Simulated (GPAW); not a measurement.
# Si (Fd-3m) in GPAW: notebook

One crystal, Si, is run at these levels: optB88-vdW, PBE; tasks: equation of state, band structure.

All numbers are computed with GPAW 26.7.0; they aren't measurements. Logs are shortened: lines on timing, memory, paths and dates and some standing lists are left out, and cuts for length are marked. The log counts tension as positive stress, the text compression.

**1. Starting point**

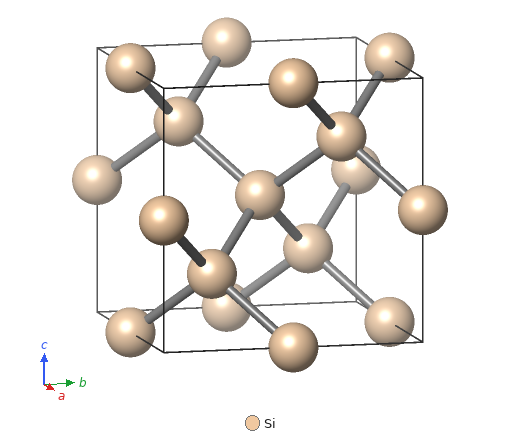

The structure, seen slightly off an axis (silicon light orange).

**2. Equation of state, optB88-vdW**

Input file run.py:

```python
from ase.eos import EquationOfState
from ase.io import Trajectory, read
from ase.units import GPa
from gpaw import GPAW, PW

atoms = read('Si.cif')

traj = Trajectory('eos.traj', 'w')
volumes, energies = [], []
for x in [0.94, 0.96, 0.98, 1.0, 1.02, 1.04, 1.06]:
    a = atoms.copy()
    a.set_cell(atoms.cell * x**(1 / 3), scale_atoms=True)
    calc = GPAW(mode=PW(600),
                xc={'name': 'optB88-vdW', 'backend': 'libvdwxc'},
                kpts={'size': (8, 8, 8), 'gamma': True},
                occupations={'name': 'fermi-dirac', 'width': 0.05},
                nbands=11,
                convergence={'density': 1e-05, 'energy': 1e-05},
                maxiter=150,
                legacy_gpaw=True,
                txt=f'eos-{x:.2f}.txt')
    a.calc = calc
    energies.append(a.get_potential_energy(force_consistent=True))
    volumes.append(a.get_volume())
    calc.write(f'eos-{x:.2f}.gpw')
    traj.write(a)
    print(f'{x:.2f} {volumes[-1]:10.4f} A^3 {energies[-1]:14.6f} eV', flush=True)

v0, e0, B = EquationOfState(volumes, energies, eos='birchmurnaghan').fit()
print(f'V0 = {v0:.4f} A^3, E0 = {e0:.6f} eV, B0 = {B / GPa:.2f} GPa')
```

Input file Si.cif:

```cif
data_Si
_cell_length_a 3.84927886
_cell_length_b 3.84927886
_cell_length_c 3.84927886
_cell_angle_alpha 60.00000000
_cell_angle_beta 60.00000000
_cell_angle_gamma 60.00000000
_space_group_name_H-M_alt 'P1'
_space_group_name_Hall 'P 1'
_space_group_IT_number 1
loop_
_space_group_symop_operation_xyz
'x,y,z'
loop_
_atom_site_label
_atom_site_type_symbol
_atom_site_symmetry_multiplicity
_atom_site_Wyckoff_symbol
_atom_site_fract_x
_atom_site_fract_y
_atom_site_fract_z
_atom_site_occupancy
Si1 Si 1 a 0.5000000000 0.5000000000 0.5000000000 1
Si2 Si 1 a 0.7500000000 0.7500000000 0.7500000000 1
```

Potentials or basis: GPAW PAW data sets (gpaw-data 1.2.1), pw.

On the command line:

```sh
$ OMP_NUM_THREADS=1 python run.py
```

What it wrote:

```text
___ ___ ___ _ _ _
 |   |   |_  | | | |
 | | | | | . | | | |
 |__ |  _|___|_____|  26.7.0
 |___|_|

Input parameters:
  convergence: {density: 1e-05,
                energy: 1e-05}
  kpts: {gamma: True,
         size: (8, 8, 8)}
  maxiter: 150
  mode: {ecut: 600.0,
         name: pw}
  nbands: 11
  occupations: {name: fermi-dirac,
                width: 0.05}
  xc: {backend: libvdwxc,
       name: optB88-vdW}

System changes: positions, numbers, cell, pbc, initial_charges, initial_magmoms

Initialize ...

species:
  Si:
    name:    Silicon
    Z:       14.0
    valence: 4
    core:    10
    charge:  0.0  # [|e|]
    compensation charges:
      type: gauss
      rc: 0.33  # [Å]
      lmax: 2
    cutoffs:
      filter: 1.86  # [Å]
      core: 2.06  # [Å]
    projectors
    | kind |    occ | energy [eV] | rcut [Å] |
    |------|--------|-------------|----------|
    |   3s |  2.000 |     -10.812 |    1.058 |
    |   3p |  2.000 |      -4.081 |    1.058 |
    |    s |        |      16.399 |    1.058 |
    |    p |        |      23.130 |    1.058 |
    |    d |        |       0.000 |    1.058 |

    Using partial waves for Si as LCAO basis

Reference energy: -15772.688500  # eV

Spin-paired calculation

Convergence criteria:
 Maximum [total energy] change in last 3 cyles: 1e-05 eV / valence electron
 Maximum integral of absolute [dens]ity change: 1e-05 electrons / valence electron
 Maximum integral of absolute [eigenst]ate change: 4e-08 eV^2 / valence electron
 Maximum number of scf [iter]ations: 150
 (Square brackets indicate name in SCF output, whereas a 'c' in
 the SCF output indicates the quantity has converged.)

Symmetries present (total): 24

  ( 1  0  0)  ( 1  0  0)  ( 1  0 -1)  ( 1  0 -1)  ( 1 -1  0)  ( 1 -1  0)
  ( 0  1  0)  ( 0  0  1)  ( 0  1 -1)  ( 0  0 -1)  ( 0 -1  1)  ( 0 -1  0)
  ( 0  0  1)  ( 0  1  0)  ( 0  0 -1)  ( 0  1 -1)  ( 0 -1  0)  ( 0 -1  1)

  ( 0  1  0)  ( 0  1  0)  ( 0  1 -1)  ( 0  1 -1)  ( 0  0  1)  ( 0  0  1)
  ( 1  0  0)  ( 0  0  1)  ( 1  0 -1)  ( 0  0 -1)  ( 1  0  0)  ( 0  1  0)
  ( 0  0  1)  ( 1  0  0)  ( 0  0 -1)  ( 1  0 -1)  ( 0  1  0)  ( 1  0  0)

  ( 0  0 -1)  ( 0  0 -1)  ( 0 -1  1)  ( 0 -1  1)  ( 0 -1  0)  ( 0 -1  0)
  ( 1  0 -1)  ( 0  1 -1)  ( 1 -1  0)  ( 0 -1  0)  ( 1 -1  0)  ( 0 -1  1)
  ( 0  1 -1)  ( 1  0 -1)  ( 0 -1  0)  ( 1 -1  0)  ( 0 -1  1)  ( 1 -1  0)

  (-1  1  0)  (-1  1  0)  (-1  0  1)  (-1  0  1)  (-1  0  0)  (-1  0  0)
  (-1  0  1)  (-1  0  0)  (-1  1  0)  (-1  0  0)  (-1  1  0)  (-1  0  1)
  (-1  0  0)  (-1  0  1)  (-1  0  0)  (-1  1  0)  (-1  0  1)  (-1  1  0)

512 k-points: 8 x 8 x 8 Monkhorst-Pack grid + [1/16,1/16,1/16]
29 k-points in the irreducible part of the Brillouin zone
       k-points in crystal coordinates                weights
   0:     0.00000000    0.00000000    0.00000000          1/512
   1:     0.12500000    0.12500000    0.00000000          6/512
   2:     0.12500000    0.12500000    0.12500000          8/512
   3:     0.25000000    0.12500000    0.12500000         12/512
   4:     0.25000000    0.25000000    0.00000000          6/512
   5:     0.25000000    0.25000000    0.12500000         24/512
   6:     0.25000000    0.25000000    0.25000000          8/512
   7:     0.37500000    0.25000000   -0.37500000         24/512
   8:     0.37500000    0.25000000    0.12500000         24/512
   9:     0.37500000    0.25000000    0.25000000         24/512
          ...
  28:     0.50000000    0.50000000    0.50000000          4/512

Wave functions: Plane wave expansion
  Cutoff energy: 600.000 eV
  Number of coefficients (min, max): 1243, 1283
  Pulay-stress correction: 0.000000 eV/Ang^3 (de/decut=0.000000)
  Using FFTW library
  ScaLapack parameters: grid=1x1, blocksize=None
  Wavefunction extrapolation:
    Improved wavefunction reuse through dual PAW basis

Occupation numbers: Fermi-Dirac:
  width: 0.0500  # eV

Eigensolver
   Davidson(niter=2)

Densities:
  Coarse grid: 24*24*24 grid
  Fine grid: 48*48*48 grid
  Total Charge: 0.000000

Density mixing:
  Method: separate
  Backend: msr1
  Linear mixing parameter: 0.05
  old densities: 10
  Width of damping distribution: 1.1
  Damping of long wavelength oscillations: 20

Hamiltonian:
  XC and Coulomb potentials evaluated on a 48*48*48 grid
  Using the optB88 Exchange-Correlation functional
  External potential:
    NoExternalPotential

XC parameters: optB88 with libvdwxc
  Mode: serial
  Semilocal: GGA_X_OPTB88_VDW+LDA_C_PW with 2 nearest neighbor stencil
  Corresponding non-local functional: vdW-DF
  Local blocksize: 48 x 48 x 48
  PAW datasets: PBE

Number of atoms: 2
Number of atomic orbitals: 8
Number of bands in calculation: 11
Number of valence electrons: 8
Bands to converge: occupied

... initialized

Initializing position-dependent things.

Density initialized from atomic densities
Creating initial wave functions:
  8 bands from LCAO basis set
  3 bands from random numbers

            Si
       Si

Atomic positions and initial magnetic moments

Positions:
   0 Si     3.770700    2.177015    1.539382    ( 0.0000,  0.0000,  0.0000)
   1 Si     5.656050    3.265522    2.309073    ( 0.0000,  0.0000,  0.0000)

Unit cell:
           periodic     x           y           z      points  spacing
  1. axis:    yes    3.770700    0.000000    0.000000    24     0.1283
  2. axis:    yes    1.885350    3.265522    0.000000    24     0.1283
  3. axis:    yes    1.885350    1.088507    3.078764    24     0.1283

  Lengths:   3.770700   3.770700   3.770700
  Angles:   60.000000  60.000000  60.000000

Effective grid spacing dv^(1/3) = 0.1400

iter:   1   -28.126994
iter:   2   -28.120377   -2.10  -0.78
iter:   3   -28.024251   -1.86  -0.79
iter:   4   -28.016561   -3.76  -1.55
iter:   5   -28.015801   -4.06  -1.85
iter:   6   -28.015800   -6.61  -2.91
iter:   7   -28.015804c  -7.01  -3.49
iter:   8   -28.015804c  -8.41c -4.04
iter:   9   -28.015804c -10.50c -5.15c

Converged after 9 iterations.

Dipole moment: (4.966418, 2.867363, 2.027531) |e|*Ang

Energy contributions relative to reference atoms: (reference = -15772.688500)

Kinetic:        +24.713068
Potential:      -21.291570
External:        +0.000000
XC:             -31.416928
Entropy (-ST):   -0.000026
Local:           -0.020360
SIC:             +0.000000
--------------------------
Free energy:    -28.015817
Extrapolated:   -28.015804

Non-local optB88 correlation energy: 0.655776
Semilocal GGA_X_OPTB88_VDW+LDA_C_PW energy: -76.058505
(Not including atomic contributions)
Showing only first 2 kpts
 Kpt  Band  Eigenvalues  Occupancy
  0     2      5.77119    1.99419
  0     3      5.77122    1.99418
  0     4      8.44000    0.00000
  0     5      8.44002    0.00000

  1     2      4.93714    2.00000
  1     3      4.93716    2.00000
  1     4      7.86703    0.00000
  1     5      9.62133    0.00000

Fermi level: 6.06310

Gap: 0.627 eV
Transition (v -> c):
  (s=0, k=0, n=3, [0.00, 0.00, 0.00]) -> (s=0, k=12, n=4, [0.38, 0.38, 0.00])
Direct/indirect transitions are different
Direct gap: 2.669 eV
Transition at: (s=0, k=0, n=3, [0.00, 0.00, 0.00])
Writing to eos-0.94.gpw (mode='')
```

Run time: 42 s. Hardware: 1 thread of Intel Xeon Platinum 8488C (Sapphire Rapids), shared host; peak memory 0.18 GiB.

What came out:

```
Equilibrium volume                      : 20.59 Å³/atom
Bulk modulus                            : 88 GPa
Pressure derivative of the bulk modulus : 4.0
```

Energy against volume, from the lowest point:
| volume (Å³/atom) | energy (meV/atom) |
| --- | --- |
| 18.955 | 41.15 |
| 19.358 | 22.57 |
| 19.761 | 9.90 |
| 20.165 | 2.51 |
| 20.568 | 0.00 |
| 20.971 | 1.87 |
| 21.375 | 7.69 |

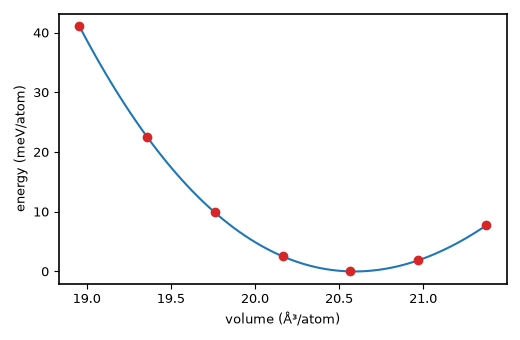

The points and the Birch-Murnaghan fit.

Caveat: the PAW data sets were made with another functional, which shifts forces and pressure a little. Zero-point motion and thermal expansion aren't in these numbers.

**3. Band structure, PBE**

Input file run.py:

```python
from ase.dft.bandgap import bandgap
from ase.io import read, write
from gpaw import GPAW

atoms = read('Si.xyz')

calc = GPAW(mode='lcao',
            h=0.2,
            basis='szp(dzp)',
            xc='PBE',
            kpts={'size': (8, 8, 8), 'gamma': True},
            occupations={'name': 'fermi-dirac', 'width': 0.05},
            convergence={'density': 1e-05, 'energy': 1e-05},
            maxiter=150,
            txt='gpaw.txt')
atoms.calc = calc
energy = atoms.get_potential_energy()
forces = atoms.get_forces()
calc.write('gs.gpw')
write('result.traj', atoms)
print(f'Energy: {energy:.6f} eV')
print('Forces (eV/A):')
print(forces.round(4))
print('Fermi level:', round(calc.get_fermi_level(), 4), 'eV')
print(f'Gap: {bandgap(calc)[0]:.4f} eV, direct: {bandgap(calc, direct=True)[0]:.4f} eV')

path = atoms.cell.bandpath('GXWKGLUWLK,UX', npoints=80, eps=1e-4)
bs_calc = calc.fixed_density(kpts=path, symmetry='off', txt='bands.txt')
bs = bs_calc.band_structure()
bs.write('bs.json')
print(f'Gap on the path: {bandgap(bs_calc)[0]:.4f} eV')
```

Input file Si.xyz:

```xyz
2
Lattice="0.0000000000 2.7218511865 2.7218511865 2.7218511865 0.0000000000 2.7218511865 2.7218511865 2.7218511865 0.0000000000" Properties=species:S:1:pos:R:3 pbc="T T T"
Si     2.7218511865      2.7218511865      2.7218511865
Si     4.0827767798      4.0827767798      4.0827767798
```

Potentials or basis: GPAW PAW data sets (gpaw-data 1.2.1), lcao:szp(dzp).

On the command line:

```sh
$ OMP_NUM_THREADS=1 python run.py
```

gpaw.txt:

```text
__  _  _
 | _ |_)|_||  |
 |__||  | ||/\| - 26.7.0

Input parameters:
  mode=LCAO(),
  basis={'default': 'szp(dzp)'},
  convergence={'density': 1e-05, 'energy': 1e-05},
  h=0.2,
  kpts=MonkhorstPack(size=(8, 8, 8), gamma=True),
  maxiter=150,
  occupations=Occupations(name='fermi-dirac', width=0.05),
  xc=XC(name='PBE')

           Si

       Si

Atoms  # Å, Bohr magnetons
|   | symbol |        x |        y |        z |    initial magnetic moments |
|---|--------|----------|----------|----------|-----------------------------|
| 0 |     Si | 2.721851 | 2.721851 | 2.721851 | ( 0.0000,  0.0000,  0.0000) |
| 1 |     Si | 4.082777 | 4.082777 | 4.082777 | ( 0.0000,  0.0000,  0.0000) |

Unit cell  # Å
| periodic |        x |        y |        z |  lengths |    angles |
|----------|----------|----------|----------|----------|-----------|
|      yes | 0.000000 | 2.721851 | 2.721851 | 3.849279 | 60.000000 |
|      yes | 2.721851 | 0.000000 | 2.721851 | 3.849279 | 60.000000 |
|      yes | 2.721851 | 2.721851 | 0.000000 | 3.849279 | 60.000000 |

Number of symmetries: 24
Symmetry operations  # r_c * U_cc + t_c -> r_c
|    | kind |            matrix            |
|----|------|------------------------------|
|  0 |  E   |  1, 0, 0,  0, 1, 0,  0, 0, 1 |
|  1 |  σ   |  1, 0, 0,  0, 0, 1,  0, 1, 0 |
|  2 |  σ   |  1, 0,-1,  0, 1,-1,  0, 0,-1 |
|  3 |  C3  |  1, 0,-1,  0, 0,-1,  0, 1,-1 |
|  4 |  C3  |  1,-1, 0,  0,-1, 1,  0,-1, 0 |
|  5 |  σ   |  1,-1, 0,  0,-1, 0,  0,-1, 1 |
|  6 |  σ   |  0, 1, 0,  1, 0, 0,  0, 0, 1 |
|  7 |  C3  |  0, 1, 0,  0, 0, 1,  1, 0, 0 |
|  8 |  C2  |  0, 1,-1,  1, 0,-1,  0, 0,-1 |
|  9 |  S4  |  0, 1,-1,  0, 0,-1,  1, 0,-1 |
| 10 |  C3  |  0, 0, 1,  1, 0, 0,  0, 1, 0 |
| 11 |  σ   |  0, 0, 1,  0, 1, 0,  1, 0, 0 |
| 12 |  S4  |  0, 0,-1,  1, 0,-1,  0, 1,-1 |
| 13 |  C3  |  0, 0,-1,  0, 1,-1,  1, 0,-1 |
| 14 |  S4  |  0,-1, 1,  1,-1, 0,  0,-1, 0 |
| 15 |  C2  |  0,-1, 1,  0,-1, 0,  1,-1, 0 |
| 16 |  C3  |  0,-1, 0,  1,-1, 0,  0,-1, 1 |
| 17 |  S4  |  0,-1, 0,  0,-1, 1,  1,-1, 0 |
| 18 |  S4  | -1, 1, 0, -1, 0, 1, -1, 0, 0 |
| 19 |  C3  | -1, 1, 0, -1, 0, 0, -1, 0, 1 |
| 20 |  C3  | -1, 0, 1, -1, 1, 0, -1, 0, 0 |
| 21 |  S4  | -1, 0, 1, -1, 0, 0, -1, 1, 0 |
| 22 |  σ   | -1, 0, 0, -1, 1, 0, -1, 0, 1 |
| 23 |  C2  | -1, 0, 0, -1, 0, 1, -1, 1, 0 |

BZ-sampling:
  Number of BZ points: 512
  Number of IBZ points: 29

  Monkhorst-Pack size: [8, 8, 8]
  Monkhorst-Pack shift: [0.0625, 0.0625, 0.0625]

[... 199 lines left out ...]
      lmax: 2
    cutoffs:
      filter: 1.86  # [Å]
      core: 2.06  # [Å]
    projectors
    | kind |    occ | energy [eV] | rcut [Å] |
    |------|--------|-------------|----------|
    |   3s |  2.000 |     -10.812 |    1.058 |
    |   3p |  2.000 |      -4.081 |    1.058 |
    |    s |        |      16.399 |    1.058 |
    |    p |        |      23.130 |    1.058 |
    |    d |        |       0.000 |    1.058 |

    LCAO basis set for Si:
      Name: szp(dzp)
      File: <dir>
      Number of radial functions: 3
      Number of spherical harmonics: 9
        l=0, rc=6.8594 Bohr: 3s-sz confined orbital
        l=1, rc=9.0625 Bohr: 3p-sz confined orbital
        l=2, rc=9.0625 Bohr: d-type Gaussian polarization
      Number of RI-basis functions 0

Reference energy: -15772.688500  # eV

eigensolver:
  <gpaw.new.lcao.eigensolver.LCAOEigensolver object at 0x7ff41af46300>
density mixing:
  MSR1-Mixer
  Pratt-step length: 0.05
  Maximum mixing coefficient: 0.75
  Old densities: 10
  SVD Regularization: 0.005
  Good broyden scale: 1.0
  Trust region scale: 1.0
  Backstep threshold: 4.0
  History deletion threshold: 6.0
  Fourier metric: weight=20.0, sigma=0.015

occupation numbers:
  Fermi-Dirac:
    width: 0.0500  # eV

FastPoissonSolver using
    Stencil: 12*3+1=37 point O(h^6) finite-difference Laplacian
    FFT axes: [np.int64(0), np.int64(1), np.int64(2)]
    FST axes: []

xc functional:
  name: PBE with 2 nearest neighbor stencil
interpolation: tri-quintic # 5. degree polynomial

convergence criteria:
- Maximum integral of absolute [dens]ity change: 1e-05 electrons / valence electron
- Maximum [total energy] change in last 3 cyles: 1e-05 eV / valence electron
- Maximum integral of absolute [eigenst]ate change: 4e-08 eV^2 / valence electron
maximum number of iterations: 150

SCF iterations
|iter     | |      energy | eigst |  dens |
|---------|-|-------------|-------|-------|
|iter:   1| |  -10.174617 |      c|       |
|iter:   2| |  -10.179045 |      c| -0.92 |
|iter:   3| |  -10.211685 |      c| -0.95 |
|iter:   4| |  -10.214668 |      c| -1.46 |
|iter:   5| |  -10.214668 |      c| -4.08 |
|iter:   6| |  -10.214668c|      c| -4.79 |
|iter:   7| |  -10.214668c|      c| -6.17c|

Converged in 7 steps
Energy contributions relative to reference atoms: (reference = -15772.688500)

Energy contributions:
  Kinetic:          -0.353681
  Coulomb:           0.736098
  Zero:             -0.008267
  External:          0.000000
  Xc:              -10.588817
  Entropy:          -0.000001
  Spinorbit:         0.000000
  ----------------------------
  Free energy:     -10.214668
  Extrapolated:    -10.214668

dipole moment: (3.722383, 3.722383, 3.722383)  # |e|*Ang

Fermi level: 5.379
Eigenvalues  # (at kpt = [0.000, 0.000, 0.000])
| band index |      eig [eV] | occ [0-2] |
|------------|---------------|-----------|
|          0 |        -6.953 |     2.000 |
|          1 |         4.903 |     2.000 |
|          2 |         4.903 |     2.000 |
|          3 |         4.903 |     2.000 |
|          4 |         7.682 |     0.000 |
|          5 |         7.683 |     0.000 |
|          6 |         7.683 |     0.000 |
|          7 |         8.182 |     0.000 |

Gap: 0.985 eV
Transition (v -> c):
  (s=0, k=0, n=3, [0.00, 0.00, 0.00]) -> (s=0, k=12, n=4, [0.38, 0.38, 0.00])
Direct/indirect transitions are different
Direct gap: 2.779 eV
Transition at: (s=0, k=0, n=3, [0.00, 0.00, 0.00])

Forces  # eV/Ang
|       x |        y |        z |
|---------|----------|----------|
| 0.00000 | -0.00000 |  0.00000 |  # Si   0
| 0.00000 | -0.00000 | -0.00000 |  # Si   1

# Writing to gs.gpw (mode='')
```

stdout:

```text
Energy: -10.214668 eV
Forces (eV/A):
[[ 0. -0.  0.]
 [ 0. -0. -0.]]
Fermi level: 5.3791 eV
Gap: 0.9848 eV, direct: 2.7790 eV
Gap on the path: 0.9864 eV
```

It took 52 s on 1 thread of AMD EPYC 7B13 (Zen 3), shared host; peak memory 0.15 GiB.

The run converged, but some of its settings lie outside the range that counts as converged, so its numbers aren't taken as properties of the crystal.

What came out:

```yaml
Free_energy: -10.2147 eV
Band_gap_on_the_k_mesh: 0.98 eV, indirect (least direct gap 2.78 eV)
Band_gap_along_the_path: 0.99 eV, indirect (least direct gap 2.78 eV)
```

Caveat: the real-space grid adds noise to forces; the basis of atomic orbitals isn't converged, which shifts pressures, moduli and gaps.
